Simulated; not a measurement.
Nudged elastic band, with input and output: Ga₆HN₆ (part 1 of 3)

Ga₆HN₆ (defect cell, 13 atoms in the cell), computed with DFT PBE, scalar-relativistic, plane waves, PAW, spin-polarised.

The structure derives from a Materials Project entry. It belongs to a series of runs on one base structure; here: climbing-image band for the jump of H by 2.62 A. Figures and captions count atoms from 1; the log counts them from 0 in places.

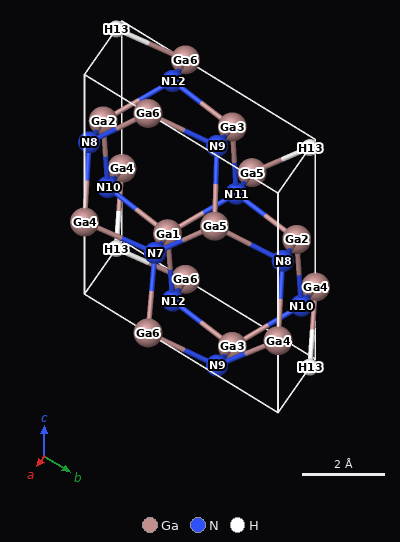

Fig. 1: The input geometry (ball-and-stick view of the cell of the calculation, seen slightly off an axis; atoms are numbered from 1 in the order of the input). An atom can appear more than once, as a periodic image. Near neighbours in the periodic cell (some may lie outside the picture): Ga has 4 N at 1.96 to 1.97 Å; Ga has 1 H at 1.99 Å and 4 N at 1.96 to 1.99 Å; N has 4 Ga at 1.96 to 1.99 Å; H has 3 Ga at 1.99 Å.

### Input
```yaml
crystal:
  lattice:
    - [0.0, 0.0, 5.2431684095]
    - [4.8275562239, -2.7871908853, 0.0]
    - [-1.0e-10, 5.5743817708, 0.0]
  atoms:
    - { symbol: Ga, position: [0.4996327555, 0.3328541997, 0.3328566908] }
    - { symbol: Ga, position: [0.4996317437, 1.2969e-06, 0.667150366] }
    - { symbol: Ga, position: [0.4996309516, 0.6671470543, 1.00000419] }
    - { symbol: Ga, position: [0.9986387745, -1.581e-06, 0.3279653449] }
    - { symbol: Ga, position: [0.9986375586, 0.6720296209, 0.6720237734] }
    - { symbol: Ga, position: [0.9986368202, 0.3279703305, 0.9999925225] }
    - { symbol: "N", position: [0.8725814582, 0.340134537, 0.3401311045] }
    - { symbol: "N", position: [0.8725807283, -5.447e-07, 0.6598575736] }
    - { symbol: "N", position: [0.8725803303, 0.6598650123, 0.9999967375] }
    - { symbol: "N", position: [0.3782820058, 5.447e-07, 0.3354943541] }
    - { symbol: "N", position: [0.3782777118, 0.6645113394, 0.6645141249] }
    - { symbol: "N", position: [0.3782787009, 0.3354903126, 1.0000032625] }
    - { symbol: H, position: [0.1498562382, 1.60901e-05, 2.38388e-05], spin: 0.38 }
basis:
  ecutwfc: 420
  xc_grid: 2
kpoints:
  mp_grid: { grid: [3, 3, 3], shift: [0.0, 0.0, 0.0] }
hamiltonian:
  xc: pbe
scf:
  occupations: { method: gaussian, width: 0.02 }
output:
  forces: true
magnetization:
  spin_polarized: true
neb:
  images: 3
  f_tol: 0.05
  max_iterations: 70
  order_check: false
  final_atoms:
    - { symbol: Ga, position: [0.4986368202, 0.327977808, 0.3279703305] }
    - { symbol: Ga, position: [0.4986375586, 5.8475e-06, 0.6720296209] }
    - { symbol: Ga, position: [0.4986387745, 0.6720330741, 0.999998419] }
    - { symbol: Ga, position: [0.9996327555, -2.491e-06, 0.3328541997] }
    - { symbol: Ga, position: [0.9996309516, 0.6671428642, 0.6671470543] }
    - { symbol: Ga, position: [0.9996317437, 0.3328509309, 1.0000012969] }
    - { symbol: "N", position: [0.8782787009, 0.3354870502, 0.3354903126] }
    - { symbol: "N", position: [0.8782777118, -2.7855e-06, 0.6645113394] }
    - { symbol: "N", position: [0.8782820058, 0.6645061906, 1.0000005447] }
    - { symbol: "N", position: [0.3725814582, 3.4325e-06, 0.340134537] }
    - { symbol: "N", position: [0.3725803303, 0.6598682748, 0.6598650123] }
    - { symbol: "N", position: [0.3725807283, 0.3401418817, 0.9999994553] }
    - { symbol: H, position: [-0.3501437618, -7.7486e-06, 1.60901e-05] }
```

Hardware: 4 threads of Intel Xeon (Granite Rapids), 32 GiB of memory available, shared host.

Command:
```bash
dft run input.yaml --threads 4 --pin off --max-ram 10240MiB --backend cpu --events-out ev --progress --plain --runs-dir out
```

### Output
```
Warning: neb: disabling space-group detection — the band's intermediate images generally break the endpoint symmetry, so no spatial operation reduces the k-mesh or symmetrises the density, except that a semilocal band can use its path's symmetry ahead of convergence; time reversal is kept, so that k and −k are solved as one point where they differ and the mesh holds both, and exact exchange and, on two spinor components, a DFT+U term hold to it where the run has them: on two components no moment then forms, and a state that bears one, which a typed moment (crystal.atoms[].spin; refused beside efield: under a hybrid functional) reaches, can lie lower, under hf by electronvolts; crystal.symmetry.detect: false (a key that needs symmetry detection or time reversal refuses this as the deck is read) with time_reversal: false beside it drops time reversal too
Engine: dft, x86_64-unknown-linux-gnu
Pseudopotentials: kind: paw
Pseudopotential: Ga, paw, valence charge 13, recommended cutoff 420 eV (normal), Ga.paw
Pseudopotential: N, paw, valence charge 5, recommended cutoff 420 eV (normal), N.paw
Pseudopotential: H, paw, valence charge 1, recommended cutoff 420 eV (normal), H.paw
Functional definition: PBE
  parameter kappa = 0.804
  parameter beta = 0.06672455060314922
  exchange = pbe_x(kappa = kappa, mu = beta*pi^2/3)
  correlation = pbe_c(beta = beta)
parallel-image band execution: 3 concurrent image workers
NEB image 0
Crystal: 13 atoms, lattice volume = 141.097 Å³
Basis set: ecut = 420 eV, 2777 PW (Γ), exchange–correlation on 72×80×80 points (8 copies of the dense FFT grid, shifted against one another)
Bands: 68, of which v1, the nominal top of the filled ones, is band 55 counted from 1 (54 counted from 0)
Symmetry: 1 space group operations
k-points: 14 of 27 (time reversal used)
Non-local potential: Ga, projectors of the file, l = 0: 2, l = 1: 2, l = 2: 3, l = 3: 1
Non-local potential: N, projectors of the file, l = 0: 2, l = 1: 2, l = 2: 1
Non-local potential: H, projectors of the file, l = 0: 2, l = 1: 1
PAW form: soft (Blöchl's): semilocal exchange-correlation on the pseudo side does not see the compensation charge
PAW one-centre angular grid: Ga, 590 points (default); XC on 64 Gauss nodes
PAW one-centre angular grid: N, 110 points (default); XC on 64 Gauss nodes
PAW one-centre angular grid: H, 110 points (default); XC on 64 Gauss nodes
Initial density: superposition of atomic densities (chi_scale 0.1, normalization cell, long waves kept (reshape's long-wave potential 0.01 eV rms))
Starting moments: Σ|m| = 0.38 μB on 1 of 13 sites
Initial wavefunctions: pseudopotential atomic-orbital guess
Functional: x = pbe(κ = 0.804, μ = 0.2195149727645171), c = pbe(β = 0.06672455060314922)
SCF iter   1: F=—  HF=-25024.089703 eV  |F-HF|=—  |Δ(HF+E_count)|=         —  Δρ=5.28e-2 (↑5.28e-2 ↓4.79e-2)  dr2=1.31e1  dr2_m=4.09e-2  M=0.778 μB ∫|m|=0.778 μB  β_m=1.00  ethr=3.10e-3  ⟨swp⟩=6.0  Hψ=6061  notcnv=0  defer=40
preconditioner: auto → Resta (q_TF=auto, 2.613 Å⁻¹)  ε∞=4.8  [insulator: Δε(μ)=0.258 eV  Ē_g=16.830 eV  σ=0.020 eV  W_gap=0.92  n_scr=46 (ndim 8)  ℏωp=32.6 eV  f_vac=0.000  D(μ)=4.82/eV (n_scr^D=28)  ε∞_Penn≈4.8]
spin=Collinear: Resta preconditioning applied to the charge; magnetization (m = ρ↑ − ρ↓) channel mixes plain (no charge-response kernel on spin).
SCF iter   2: F=—  HF=-25021.503238 eV  |F-HF|=—  |Δ(HF+E_count)|=    2.59e0  Δρ=2.97e-2 (↑2.97e-2 ↓2.86e-2)  dr2=3.93e0  dr2_m=4.22e-3  M=0.778 μB ∫|m|=0.799 μB  β_m=1.00  ethr=3.10e-3  ⟨swp⟩=2.0  Hψ=2760  notcnv=0  defer=202
SCF iter   3: F=—  HF=-25020.609475 eV  |F-HF|=—  |Δ(HF+E_count)|=   8.94e-1  Δρ=1.37e-2 (↑1.37e-2 ↓1.35e-2)  dr2=5.75e-1  dr2_m=6.50e-4  M=0.778 μB ∫|m|=0.808 μB  β_m=1.00  ethr=3.10e-3  ⟨swp⟩=2.0  Hψ=2400  notcnv=0  defer=202
SCF iter   4: F=—  HF=-25020.521495 eV  |F-HF|=—  |Δ(HF+E_count)|=   8.80e-2  Δρ=2.65e-3 (↑2.59e-3 ↓2.65e-3)  dr2=2.64e-2  dr2_m=1.21e-4  M=0.778 μB ∫|m|=0.811 μB  β_m=1.00  ethr=5.28e-4  ⟨swp⟩=2.0  Hψ=2407  notcnv=0  defer=200
SCF iter   5: F=—  HF=-25020.529961 eV  |F-HF|=—  |Δ(HF+E_count)|=   8.47e-3  Δρ=2.20e-3 (↑2.17e-3 ↓2.20e-3)  dr2=1.43e-2  dr2_m=9.36e-6  M=0.778 μB ∫|m|=0.813 μB  β_m=1.00  ethr=2.42e-5  ⟨swp⟩=2.0  Hψ=1883  notcnv=0  defer=200
SCF iter   6: F=—  HF=-25020.540710 eV  |F-HF|=—  |Δ(HF+E_count)|=   1.07e-2  Δρ=4.03e-4 (↑4.03e-4 ↓3.77e-4)  dr2=5.46e-4  dr2_m=3.48e-6  M=0.778 μB ∫|m|=0.815 μB  β_m=0.30  ethr=1.32e-5  ⟨swp⟩=2.0  Hψ=3402  notcnv=0  defer=200
Mixer restart at iter 6: flushing history
spin-set hold released at iteration 6 (site moments contracting): the magnetisation degrees of freedom join the quasi-Newton model from the next iteration; the mixer history was flushed
SCF iter   7: F=—  HF=-25020.540880 eV  |F-HF|=—  |Δ(HF+E_count)|=   1.70e-4  Δρ=3.03e-4 (↑3.03e-4 ↓2.87e-4)  dr2=3.16e-4  dr2_m=2.37e-6  M=0.778 μB ∫|m|=0.815 μB  β_m=0.45  ethr=5.01e-7  ⟨swp⟩=2.0  Hψ=2648  notcnv=0  defer=200
SCF iter   8: F=—  HF=-25020.541320 eV  |F-HF|=—  |Δ(HF+E_count)|=   4.40e-4  Δρ=1.36e-4 (↑1.34e-4 ↓1.36e-4)  dr2=7.77e-5  dr2_m=9.23e-7  M=0.778 μB ∫|m|=0.816 μB  β_m=0.61  ethr=2.90e-7  ⟨swp⟩=2.0  Hψ=3025  notcnv=0  defer=200
SCF iter   9: F=—  HF=-25020.541321 eV  |F-HF|=—  |Δ(HF+E_count)|=   1.05e-6  Δρ=4.23e-5 (↑4.23e-5 ↓3.92e-5)  dr2=1.06e-5  dr2_m=1.50e-7  M=0.778 μB ∫|m|=0.816 μB  β_m=0.69  ethr=7.13e-8  ⟨swp⟩=2.0  Hψ=3224  notcnv=0  defer=200
SCF iter  10: F=—  HF=-25020.541334 eV  |F-HF|=—  |Δ(HF+E_count)|=   1.33e-5  Δρ=1.85e-5 (↑1.69e-5 ↓1.85e-5)  dr2=2.17e-6  dr2_m=1.64e-8  M=0.778 μB ∫|m|=0.817 μB  β_m=0.85  ethr=9.76e-9  ⟨swp⟩=2.0  Hψ=3042  notcnv=0  defer=200
iter 11 did not close the SCF: its close was put off for a magnetic moment that had not settled (scf_convergence_deferred on its scf_iter line)
SCF iter  11: F=-25020.541337 eV  HF=-25020.541337 eV  |F-HF|=1.21e-8  |Δ(HF+E_count)|=   2.86e-6  Δρ=4.50e-6 (↑4.50e-6 ↓4.30e-6)  dr2=9.05e-8  dr2_m=5.88e-10  M=0.778 μB ∫|m|=0.817 μB  β_m=0.92  ethr=9.17e-11  ⟨swp⟩=2.1  Hψ=6802  notcnv=0
SCF iter  12: F=-25020.541337 eV  HF=-25020.541337 eV  |F-HF|=8.34e-8  |Δ(HF+E_count)|=   6.82e-8  Δρ=3.93e-6 (↑3.69e-6 ↓3.93e-6)  dr2=8.83e-8  dr2_m=1.32e-10  M=0.778 μB ∫|m|=0.817 μB  ethr=8.30e-11  ⟨swp⟩=2.0  Hψ=5865  notcnv=0
SCF 1 converged in 12 iterations: F = -25020.541337 eV  dr2 = 8.83e-8
  greatest PAW one-centre occupation: 0.996 electrons in one spin orbital (limit 2), on the Ga atom at site 3 (counted from 0), in its partial waves of l = 2
NSCF: frozen V_eff on 14 k-points
NEB image 4
SCF iter   1: F=—  HF=-25024.089699 eV  |F-HF|=—  |Δ(HF+E_count)|=         —  Δρ=5.28e-2 (↑5.28e-2 ↓4.79e-2)  dr2=1.31e1  dr2_m=4.09e-2  M=0.778 μB ∫|m|=0.778 μB  β_m=1.00  ethr=3.10e-3  ⟨swp⟩=6.0  Hψ=6060  notcnv=0  defer=40
spin=Collinear: Resta preconditioning applied to the charge; magnetization (m = ρ↑ − ρ↓) channel mixes plain (no charge-response kernel on spin).
SCF iter   2: F=—  HF=-25021.503250 eV  |F-HF|=—  |Δ(HF+E_count)|=    2.59e0  Δρ=2.97e-2 (↑2.97e-2 ↓2.86e-2)  dr2=3.93e0  dr2_m=4.23e-3  M=0.778 μB ∫|m|=0.799 μB  β_m=1.00  ethr=3.10e-3  ⟨swp⟩=2.0  Hψ=2760  notcnv=0  defer=202
SCF iter   3: F=—  HF=-25020.609473 eV  |F-HF|=—  |Δ(HF+E_count)|=   8.94e-1  Δρ=1.37e-2 (↑1.37e-2 ↓1.35e-2)  dr2=5.75e-1  dr2_m=6.50e-4  M=0.778 μB ∫|m|=0.808 μB  β_m=1.00  ethr=3.10e-3  ⟨swp⟩=2.0  Hψ=2400  notcnv=0  defer=202
SCF iter   4: F=—  HF=-25020.521496 eV  |F-HF|=—  |Δ(HF+E_count)|=   8.80e-2  Δρ=2.65e-3 (↑2.58e-3 ↓2.65e-3)  dr2=2.64e-2  dr2_m=1.21e-4  M=0.778 μB ∫|m|=0.811 μB  β_m=1.00  ethr=5.28e-4  ⟨swp⟩=2.0  Hψ=2407  notcnv=0  defer=200
SCF iter   5: F=—  HF=-25020.529962 eV  |F-HF|=—  |Δ(HF+E_count)|=   8.47e-3  Δρ=2.20e-3 (↑2.17e-3 ↓2.20e-3)  dr2=1.43e-2  dr2_m=9.36e-6  M=0.778 μB ∫|m|=0.813 μB  β_m=1.00  ethr=2.42e-5  ⟨swp⟩=2.0  Hψ=1883  notcnv=0  defer=200
SCF iter   6: F=—  HF=-25020.540710 eV  |F-HF|=—  |Δ(HF+E_count)|=   1.07e-2  Δρ=4.03e-4 (↑4.03e-4 ↓3.77e-4)  dr2=5.46e-4  dr2_m=3.48e-6  M=0.778 μB ∫|m|=0.815 μB  β_m=0.30  ethr=1.32e-5  ⟨swp⟩=2.0  Hψ=3402  notcnv=0  defer=200
Mixer restart at iter 6: flushing history
spin-set hold released at iteration 6 (site moments contracting): the magnetisation degrees of freedom join the quasi-Newton model from the next iteration; the mixer history was flushed
SCF iter   7: F=—  HF=-25020.540879 eV  |F-HF|=—  |Δ(HF+E_count)|=   1.69e-4  Δρ=3.03e-4 (↑3.03e-4 ↓2.87e-4)  dr2=3.16e-4  dr2_m=2.37e-6  M=0.778 μB ∫|m|=0.815 μB  β_m=0.45  ethr=5.01e-7  ⟨swp⟩=2.0  Hψ=2648  notcnv=0  defer=200
SCF iter   8: F=—  HF=-25020.541319 eV  |F-HF|=—  |Δ(HF+E_count)|=   4.40e-4  Δρ=1.36e-4 (↑1.34e-4 ↓1.36e-4)  dr2=7.77e-5  dr2_m=9.23e-7  M=0.778 μB ∫|m|=0.816 μB  β_m=0.61  ethr=2.90e-7  ⟨swp⟩=2.0  Hψ=3025  notcnv=0  defer=200
SCF iter   9: F=—  HF=-25020.541321 eV  |F-HF|=—  |Δ(HF+E_count)|=   2.07e-6  Δρ=4.23e-5 (↑4.23e-5 ↓3.92e-5)  dr2=1.06e-5  dr2_m=1.51e-7  M=0.778 μB ∫|m|=0.816 μB  β_m=0.69  ethr=7.13e-8  ⟨swp⟩=2.0  Hψ=3224  notcnv=0  defer=200
SCF iter  10: F=—  HF=-25020.541334 eV  |F-HF|=—  |Δ(HF+E_count)|=   1.33e-5  Δρ=1.85e-5 (↑1.69e-5 ↓1.85e-5)  dr2=2.17e-6  dr2_m=1.64e-8  M=0.778 μB ∫|m|=0.817 μB  β_m=0.85  ethr=9.76e-9  ⟨swp⟩=2.0  Hψ=3042  notcnv=0  defer=200
iter 11 did not close the SCF: its close was put off for a magnetic moment that had not settled (scf_convergence_deferred on its scf_iter line)
SCF iter  11: F=-25020.541337 eV  HF=-25020.541337 eV  |F-HF|=1.22e-8  |Δ(HF+E_count)|=   2.86e-6  Δρ=4.50e-6 (↑4.50e-6 ↓4.30e-6)  dr2=9.04e-8  dr2_m=5.89e-10  M=0.778 μB ∫|m|=0.817 μB  β_m=0.92  ethr=9.17e-11  ⟨swp⟩=2.1  Hψ=6852  notcnv=0
SCF iter  12: F=-25020.541337 eV  HF=-25020.541337 eV  |F-HF|=8.34e-8  |Δ(HF+E_count)|=   6.83e-8  Δρ=3.93e-6 (↑3.69e-6 ↓3.93e-6)  dr2=8.82e-8  dr2_m=1.32e-10  M=0.778 μB ∫|m|=0.817 μB  ethr=8.30e-11  ⟨swp⟩=2.0  Hψ=5865  notcnv=0
SCF 2 converged in 12 iterations: F = -25020.541337 eV  dr2 = 8.82e-8
[... from here on the iterations of each SCF are left out, up to the last one ...]
NSCF: frozen V_eff on 14 k-points
NEB end point (image 0): max|allowed force component| = 7.452e-3 eV/Å (the criterion of neb.relax_end_points is 1.000e-2)
NEB end point (image 4): max|allowed force component| = 7.452e-3 eV/Å (the criterion of neb.relax_end_points is 1.000e-2)
NEB image 1
preconditioner: auto → Resta (q_TF=auto, 2.613 Å⁻¹)  ε∞=4.8  [insulator: Δε(μ)=0.258 eV  Ē_g=16.841 eV  σ=0.020 eV  W_gap=0.92  n_scr=46 (ndim 8)  ℏωp=32.6 eV  f_vac=0.000  D(μ)=4.90/eV (n_scr^D=28)  ε∞_Penn≈4.8]
spin=Collinear: Resta preconditioning applied to the charge; magnetization (m = ρ↑ − ρ↓) channel mixes plain (no charge-response kernel on spin).
spin-set hold released at iteration 6 (site moments contracting): the magnetisation degrees of freedom join the quasi-Newton model from the next iteration; the mixer history was flushed
SCF 3 converged in 12 iterations: F = -25020.265369 eV  dr2 = 7.46e-8
```

Time and hardware: the PBE path search behind this (13 atoms in its input) needed 3.6 min on 4 threads of Intel Xeon 6975P-C (Granite Rapids). The machine was shared, so the time is rough. The program was a development build.
